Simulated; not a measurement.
**Single-point calculation, with input and output: TiAl**

TiAl (slab, 12 atoms in the cell), computed with DFT PBE, scalar-relativistic, plane waves, PAW, no spin polarisation.

The structure derives from an entry of the Crystallography Open Database. It belongs to a series of runs on one base structure; here: repeats removed: -2. Figures and captions count atoms from 1; the log counts them from 0 in places.

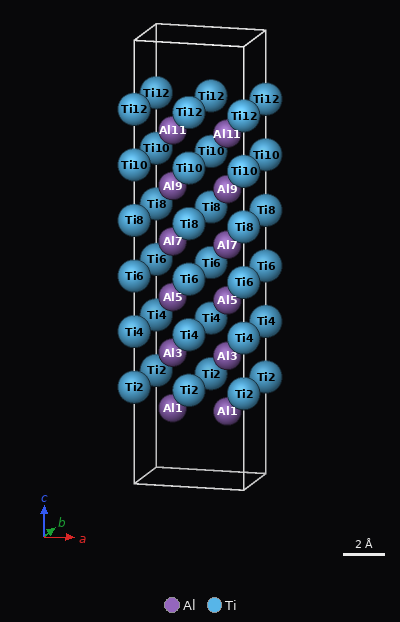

The input geometry (spheres-only view of the 2 × 1 repeat of the cell, with the vacuum cut short, seen slightly off an axis; atoms are numbered from 1 in the order of the input).

Key numbers:

| quantity | value |
| --- | --- |
| outcome | converged |
| electrons treated | 90 |
| free energy | −18224.9542 eV |
| work function, top face | 3.30 eV |
| work function, bottom face | 4.07 eV |
| Fermi energy | 4.518 eV |
| gap on the k-point mesh | none (metallic) |
| work function (upper face) | 3.30 eV |
| largest force (length of the vector) | 0.681 eV/Å |
| hardware | 1 thread of Intel Xeon @ 2.50GHz (Skylake/Cascade Lake), 189 GiB of memory available, shared host |
| wall time | 2.2 min |
| peak memory | 0.81 GiB |

The input:
```yaml
crystal:
  lattice:
    - [2.8220914054, 0.0, 0.0]
    - [0.0, 4.076765125, 0.0]
    - [0.0, 0.0, 30.5215027298]
  atoms:
    - { symbol: Al, position: [0.5, 0.5, 0.245728399] }
    - { symbol: Ti, position: [0.0, 0.0, 0.2919595992] }
    - { symbol: Al, position: [0.5, 0.5, 0.3381907993] }
    - { symbol: Ti, position: [0.0, 0.0, 0.3844219995] }
    - { symbol: Al, position: [0.5, 0.5, 0.4306531997] }
    - { symbol: Ti, position: [0.0, 0.0, 0.4768843999] }
    - { symbol: Al, position: [0.5, 0.5, 0.5231156001] }
    - { symbol: Ti, position: [0.0, 0.0, 0.5693468003] }
    - { symbol: Al, position: [0.5, 0.5, 0.6155780005] }
    - { symbol: Ti, position: [0.0, 0.0, 0.6618092007] }
    - { symbol: Al, position: [0.5, 0.5, 0.7080404008] }
    - { symbol: Ti, position: [0.0, 0.0, 0.754271601] }
basis:
  ecutwfc: 420
kpoints:
  mp_grid: { grid: [12, 9, 1] }
hamiltonian:
  xc: pbe
scf:
  occupations: { method: gaussian, width: 0.1 }
output:
  forces: true
  stress: true
  eigenvalues: true
efield:
  axis: 3
  dipole_correction: true
  ramp_width: 0.04
```

Launch command:
```bash
dft run input.yaml --threads 1 --pin off --max-ram 2560MiB --backend cpu --events-out ev --progress --plain --runs-dir out
```

The program's output:
```
Engine: dft, x86_64-unknown-linux-gnu
Pseudopotentials: kind: paw
Pseudopotential: Al, paw, valence charge 3, recommended cutoff 420 eV (normal), Al.paw
Pseudopotential: Ti, paw, valence charge 12, recommended cutoff 420 eV (normal), Ti.paw
Functional definition: PBE
  parameter kappa = 0.804
  parameter beta = 0.06672455060314922
  exchange = pbe_x(kappa = kappa, mu = beta*pi^2/3)
  correlation = pbe_c(beta = beta)
Crystal: 12 atoms, lattice volume = 351.150 Å³
Basis set: ecut = 420 eV, 6911 PW (Γ), exchange–correlation on 40×60×432 points (8 copies of the dense FFT grid, shifted against one another)
Bands: 57, of which v1, the nominal top of the filled ones, is band 45 counted from 1 (44 counted from 0)
Symmetry: 4 space group operations
Space group: Pmm2 (ITA 25), of the structure as read, at distance tolerance 7.1e-5 Å
k-points: 35 of 108
Non-local potential: Al, projectors of the file, l = 0: 2, l = 1: 2, l = 2: 1
Non-local potential: Ti, projectors of the file, l = 0: 3, l = 1: 2, l = 2: 3, l = 3: 1
PAW form: soft (Blöchl's): semilocal exchange-correlation on the pseudo side does not see the compensation charge
PAW one-centre angular grid: Al, 110 points (default); XC on 64 Gauss nodes
PAW one-centre angular grid: Ti, 590 points (default); XC on 64 Gauss nodes
Initial density: superposition of atomic densities (neutral atoms: chi_scale 0, normalization atom), corrected by the library's trained network
Initial wavefunctions: pseudopotential atomic-orbital guess
Functional: x = pbe(κ = 0.804, μ = 0.2195149727645171), c = pbe(β = 0.06672455060314922)
SCF iter   1: F=—  HF=-18225.057607 eV  |F-HF|=—  |Δ(HF+E_count)|=         —  Δρ=1.19e-2  dr2=1.01e1  ethr=1.77e-3  p=0.054 e·Å  D=2.76e-2 V/Å  ΔV_dip=-0.84 eV  dr2_dipole=1.09e0  V_vac-E_F(+/−)=3.50/4.33 eV  ⟨swp⟩=7.5  Hψ=8989  notcnv=0
efield: sawtooth ramp at fractional position 0.9800 (placed from the atoms, in the widest stretch of the axis that holds none; the zero of the levels goes with the place), width 0.0400; the density the first Hamiltonian is built on has a dipole p = 0.054 e·Å; the dipole correction subtracts the counter field D = 2.76e-2 V/Å, which shifts the + side's vacuum level by -0.84 eV against the − side's; the planar-averaged density in the ramp window peaks in size at 1.4e-4 e/Å³
preconditioner: auto → LDOS  [metal: Δε(μ)=0.008 eV  Ē_g=3.707 eV  σ=0.100 eV  W_gap=0.05  n_scr=50 (ndim 8)  ℏωp=12.8 eV  f_vac=0.375  D(μ)=11.72/eV (n_scr^D=82)  β→1.0]
SCF iter   2: F=—  HF=-18224.955272 eV  |F-HF|=—  |Δ(HF+E_count)|=   1.02e-1  Δρ=3.14e-3  dr2=3.74e-1  ethr=1.77e-3  p=0.054 e·Å  D=2.81e-2 V/Å  ΔV_dip=-0.86 eV  dr2_dipole=1.91e-1  V_vac-E_F(+/−)=3.19/4.04 eV  ⟨swp⟩=1.8  Hψ=2366  notcnv=0  defer=18
SCF iter   3: F=—  HF=-18224.953408 eV  |F-HF|=—  |Δ(HF+E_count)|=   1.86e-3  Δρ=1.13e-3  dr2=1.58e-2  ethr=4.16e-4  p=0.048 e·Å  D=2.49e-2 V/Å  ΔV_dip=-0.76 eV  dr2_dipole=3.94e-3  V_vac-E_F(+/−)=3.32/4.08 eV  ⟨swp⟩=1.9  Hψ=1974  notcnv=0  defer=68
SCF iter   4: F=—  HF=-18224.953978 eV  |F-HF|=—  |Δ(HF+E_count)|=   5.70e-4  Δρ=5.97e-4  dr2=5.92e-3  ethr=1.75e-5  p=0.049 e·Å  D=2.50e-2 V/Å  ΔV_dip=-0.76 eV  dr2_dipole=2.01e-3  V_vac-E_F(+/−)=3.30/4.07 eV  ⟨swp⟩=2.0  Hψ=2363  notcnv=0  defer=68
SCF iter   5: F=—  HF=-18224.953902 eV  |F-HF|=—  |Δ(HF+E_count)|=   7.56e-5  Δρ=1.04e-4  dr2=1.58e-4  ethr=6.57e-6  p=0.048 e·Å  D=2.49e-2 V/Å  ΔV_dip=-0.76 eV  dr2_dipole=1.43e-5  V_vac-E_F(+/−)=3.31/4.07 eV  ⟨swp⟩=2.0  Hψ=2184  notcnv=0  defer=68
SCF iter   6: F=—  HF=-18224.953932 eV  |F-HF|=—  |Δ(HF+E_count)|=   2.97e-5  Δρ=5.75e-5  dr2=8.54e-5  ethr=1.76e-7  p=0.048 e·Å  D=2.50e-2 V/Å  ΔV_dip=-0.76 eV  dr2_dipole=6.63e-5  V_vac-E_F(+/−)=3.31/4.07 eV  ⟨swp⟩=2.3  Hψ=2495  notcnv=0  defer=68
SCF iter   7: F=—  HF=-18224.954196 eV  |F-HF|=—  |Δ(HF+E_count)|=   2.64e-4  Δρ=3.57e-5  dr2=5.10e-5  ethr=9.49e-8  p=0.049 e·Å  D=2.51e-2 V/Å  ΔV_dip=-0.77 eV  dr2_dipole=2.86e-5  V_vac-E_F(+/−)=3.31/4.07 eV  ⟨swp⟩=1.1  Hψ=1997  notcnv=0  defer=40
SCF iter   8: F=—  HF=-18224.954197 eV  |F-HF|=—  |Δ(HF+E_count)|=   1.15e-6  Δρ=1.24e-5  dr2=3.63e-6  ethr=5.67e-8  p=0.049 e·Å  D=2.52e-2 V/Å  ΔV_dip=-0.77 eV  dr2_dipole=1.95e-6  V_vac-E_F(+/−)=3.30/4.07 eV  ⟨swp⟩=1.1  Hψ=1886  notcnv=0  defer=40
SCF iter   9: F=—  HF=-18224.954197 eV  |F-HF|=—  |Δ(HF+E_count)|=   2.37e-7  Δρ=5.09e-6  dr2=3.12e-7  ethr=4.04e-9  p=0.049 e·Å  D=2.53e-2 V/Å  ΔV_dip=-0.77 eV  dr2_dipole=6.73e-9  V_vac-E_F(+/−)=3.30/4.07 eV  ⟨swp⟩=2.1  Hψ=2301  notcnv=0  defer=40
SCF iter  10: F=—  HF=-18224.954197 eV  |F-HF|=—  |Δ(HF+E_count)|=   3.95e-8  Δρ=1.78e-6  dr2=1.11e-7  ethr=1.11e-10  p=0.049 e·Å  D=2.53e-2 V/Å  ΔV_dip=-0.77 eV  dr2_dipole=6.98e-8  V_vac-E_F(+/−)=3.30/4.07 eV  ⟨swp⟩=16.5  Hψ=8886  notcnv=0
SCF iter  11: F=-18224.954197 eV  HF=-18224.954197 eV  |F-HF|=3.50e-8  |Δ(HF+E_count)|=   4.66e-9  Δρ=7.98e-7  dr2=2.47e-8  ethr=1.11e-10  p=0.049 e·Å  D=2.53e-2 V/Å  ΔV_dip=-0.77 eV  dr2_dipole=1.20e-8  V_vac-E_F(+/−)=3.30/4.07 eV  ⟨swp⟩=4.0  Hψ=5042  notcnv=0
SCF 1 converged in 11 iterations: F = -18224.954197 eV  dr2 = 2.47e-8
  greatest PAW one-centre occupation: 0.999 electrons in one spin orbital (limit 2), on the Ti atom at site 1 (counted from 0), in its partial waves of l = 0
```

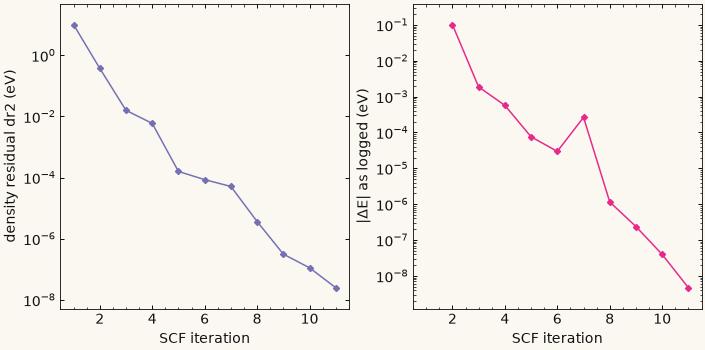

Convergence of the self-consistent field: density residual dr2 and size of the energy change against the SCF iteration. The residual falls at every step.

```
SCF converged after 11 iterations
Free energy (F): -18224.954197 eV
Harris-Foulkes:  -18224.954197 eV  (|F-HF|=3.50e-8)
Internal energy: -18224.893493 eV  (E = F + TS)
E sigma→0 (E₀):  -18224.923845 eV
Entropy (-TS):   -0.060705 eV (-5.059 meV/atom)
Fermi energy:    4.518034 eV
Dipole field:    D = 0.025169 V/Å  (p = 0.048843 e·Å, saw-weighted, corrected)
Work function:   Φ+ = 3.3013 eV   Φ− = 4.0696 eV
Levels:          The Fermi level and band energies are counted from a zero that moves with the ramp; work functions are not
--- Per-component energies (eV) ---
  E_band       = -1569.605695
  E_kinetic    = 1770.604877
  E_local      = -71307.673208  (includes V_loc(G=0)·N_el)
  E_nonlocal   = 116.153504
  E_hartree    = 34903.393739
  E_xc         = -821.464288
  E_vxc        = -902.964289  (∫ρ·V_xc dr)
  E_paw        = -9093.068326  (= ΣΔE_a)
  E_vpaw       = -1051.566624  (= ΣTr[D̂ρ^β])
  E_aug_tail   = 0.000744  (compensation charges beyond the density's cutoff)
  E_efield     = 0.000615  (sawtooth field / dipole correction)
  E_vefield    = -0.957669  (∫n·V_field dr)
  E_ewald      = 26207.158850
  E_smearing   = -0.060705  (= −TS)
  E_closure    = -0.000000  (closes the sum)
  Σ components = -18224.954197   (vs F -18224.954197, Δ=0.00e0)
--- Forces (eV/Å), atoms counted from 1 ---
  atom   1  Al     0.00000000     0.00000000     0.41572910
  atom   2  Ti     0.00000000     0.00000000    -0.34321506
  atom   3  Al     0.00000000     0.00000000    -0.14715334
  atom   4  Ti     0.00000000     0.00000000     0.11991165
  atom   5  Al     0.00000000     0.00000000     0.02721088
  atom   6  Ti     0.00000000     0.00000000    -0.02948370
  atom   7  Al     0.00000000     0.00000000    -0.02899372
  atom   8  Ti     0.00000000     0.00000000     0.01074815
  atom   9  Al     0.00000000     0.00000000     0.00901636
  atom  10  Ti     0.00000000     0.00000000     0.25789098
  atom  11  Al     0.00000000     0.00000000     0.38987827
  atom  12  Ti     0.00000000     0.00000000    -0.68149027
  max |Σ_I F_I| component: 4.93e-5 eV/Å
--- Stress (GPa, compression-positive) ---
       -0.812124       0.000000       0.000000
        0.000000      -1.848978       0.000000
        0.000000       0.000000      -1.042803
  P = ⅓ Tr σ = -1.2346 GPa (-12.346 kbar)
--- Band table (eV; the first three rows and the last of 35) ---
  k-point 0: bands = ["-52.5293", "-52.2020", "-52.0735", "-52.0525", "-52.0293", "-52.0191", "-28.9447", "-28.8257", "-28.5665", "-28.5586", "-28.4693", "-28.4521", "-28.4503", "-28.4296", "-28.4200", "-28.4079", "-28.3141", "-28.1745", "-28.1132", "-28.0778", "-28.0446", "-28.0258", "-28.0067", "-28.0015", "-4.3926", "-4.0292", "-3.4356", "-2.6442", "-1.6894", "-0.5977", "0.6144", "1.8129", "2.7233", "2.8645", "2.8743", "3.0095", "3.0454", "3.3114", "3.3989", "3.5220", "3.6537", "3.7066", "3.7122", "3.8140", "3.9776", "4.0431", "4.2071", "4.5237", "4.7955", "6.2179", "6.2462", "6.2777", "6.4105", "6.6618", "6.6697", "6.7063", "6.7670"]
  k-point 1: bands = ["-52.5292", "-52.2019", "-52.0734", "-52.0525", "-52.0293", "-52.0191", "-28.9445", "-28.8270", "-28.5682", "-28.5583", "-28.4712", "-28.4521", "-28.4518", "-28.4311", "-28.4214", "-28.4079", "-28.3139", "-28.1743", "-28.1131", "-28.0778", "-28.0446", "-28.0258", "-28.0066", "-28.0015", "-4.2816", "-3.9224", "-3.3359", "-2.5550", "-1.6168", "-0.5685", "0.6973", "1.8138", "2.2289", "2.4536", "2.6386", "2.7615", "2.9145", "3.1002", "3.4646", "3.6465", "3.7227", "3.7408", "3.8699", "4.0151", "4.0744", "4.1898", "4.2541", "4.6064", "4.7674", "6.1625", "6.2370", "6.2827", "6.4152", "6.6289", "6.6663", "6.6738", "6.7314"]
  k-point 2: bands = ["-52.5291", "-52.2018", "-52.0733", "-52.0523", "-52.0291", "-52.0190", "-28.9442", "-28.8303", "-28.5725", "-28.5577", "-28.4760", "-28.4565", "-28.4512", "-28.4352", "-28.4252", "-28.4077", "-28.3134", "-28.1740", "-28.1130", "-28.0776", "-28.0444", "-28.0256", "-28.0065", "-28.0013", "-3.9624", "-3.6162", "-3.0523", "-2.3049", "-1.4209", "-0.5101", "0.9501", "1.2539", "1.5063", "1.8413", "1.9446", "2.2611", "2.8963", "3.1669", "3.4093", "3.6911", "3.7943", "3.8121", "4.0308", "4.1477", "4.1769", "4.3301", "4.5953", "4.7841", "4.8321", "5.9767", "6.1490", "6.2957", "6.4273", "6.5166", "6.5390", "6.5764", "6.5862"]
  k-point 34: bands = ["-52.4726", "-52.1449", "-52.0148", "-51.9944", "-51.9719", "-51.9618", "-28.8903", "-28.8630", "-28.7828", "-28.5718", "-28.5220", "-28.5165", "-28.4965", "-28.4909", "-28.4655", "-28.4571", "-28.4233", "-28.4050", "-28.3884", "-28.3850", "-28.3759", "-28.2574", "-28.1245", "-28.0332", "-0.2812", "0.0244", "0.5164", "1.1451", "1.5439", "1.6997", "1.8161", "1.9153", "2.0534", "2.1280", "2.2582", "2.2755", "2.5370", "2.7158", "2.8293", "2.8886", "3.2074", "3.5632", "4.0138", "4.1612", "4.7377", "5.3102", "5.6632", "5.6856", "5.7878", "5.9624", "6.0282", "6.1392", "6.1820", "6.2231", "6.3409", "6.4704", "6.7838"]
```

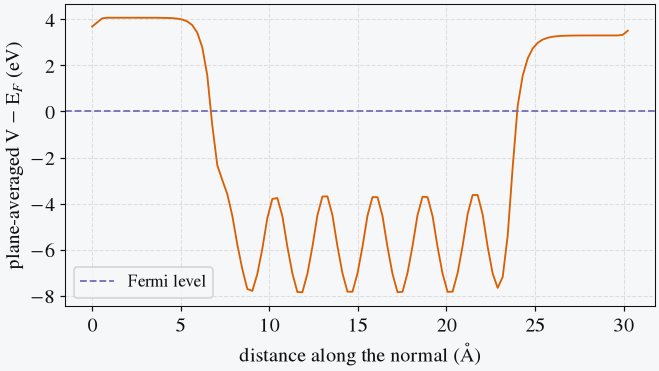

Plane average of the electrostatic potential energy of an electron across the cell, from the Fermi level. The vacuum level lies 3.30 eV above the Fermi level on the upper side and 4.07 eV on the lower.

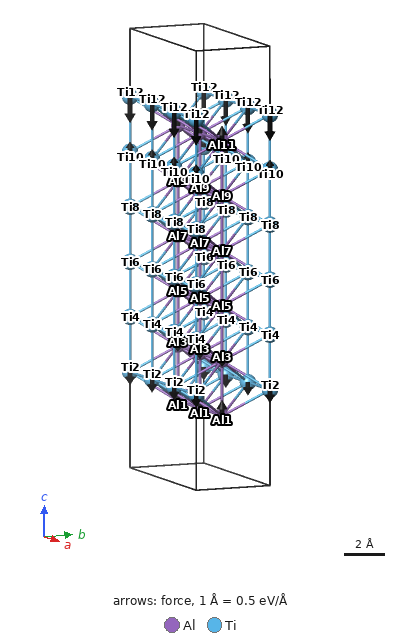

Forces on the atoms as black arrows (ball-and-stick view of the 3 × 1 repeat of the cell, with the vacuum cut short, seen slightly off an axis; atoms are numbered from 1 in the order of the input); the smallest are left out. The largest act on Ti12 (0.68 eV/Å); Al1 (0.42 eV/Å); Al11 (0.39 eV/Å); Ti2 (0.34 eV/Å), among others. The geometry is not a stationary point of this energy.
